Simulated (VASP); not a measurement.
```
CELL_PARAMETERS angstrom
5.26500 0.00000 0.00000
0.00000 5.26500 0.00000
0.00000 0.00000 5.26500
ATOMIC_POSITIONS crystal
Ta 0.00000 0.50000 0.25000
Ta 0.00000 0.50000 0.75000
Ta 0.25000 0.00000 0.50000
Ta 0.75000 0.00000 0.50000
Ta 0.50000 0.25000 0.00000
Ta 0.50000 0.75000 0.00000
Sb 0.50000 0.50000 0.50000
Sb 0.00000 0.00000 0.00000
```

Space group Pm-3n; computed pressure about −3 GPa in this cell.

All numbers below come from Kohn-Sham DFT of a periodic cell, SCAN with rVV10, VASP PAW PBE potentials, recommended (VASP 6.6.1).

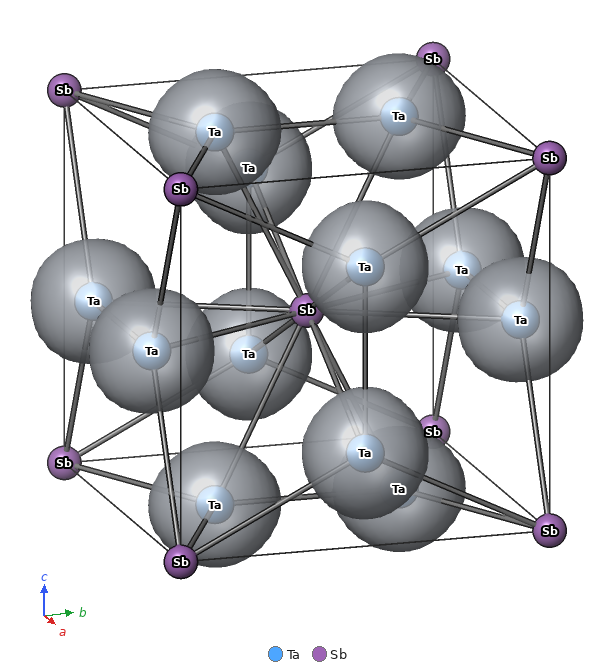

Ta3Sb. Isosurface of the valence charge density (pseudo) at 1 e/Å³ (grey), seen slightly off an axis. Sticks mark near contacts.

In a PAW calculation such maps are meaningful between the atoms, not at the nuclei.

How is the density connected at this value?

Answer. At this value the density breaks into separate islands; it holds about 45 % of the electrons treated as valence. It bridges none of the near contacts. It is pinched off along the shortest Ta–Ta (2.63 Å) and Ta–Sb (2.94 Å) contacts. On the grid the lowest density along these lines, outside the cores, is 0.5 e/Å³ (Ta–Ta, 2.63 Å) and 0.25 e/Å³ (Ta–Sb, 2.94 Å).

The VASP run behind this (8 atoms in its input) took 8.5 min of wall time on one MPI rank of Intel Xeon Platinum 8488C (Sapphire Rapids). The host was shared, so the time is rough.
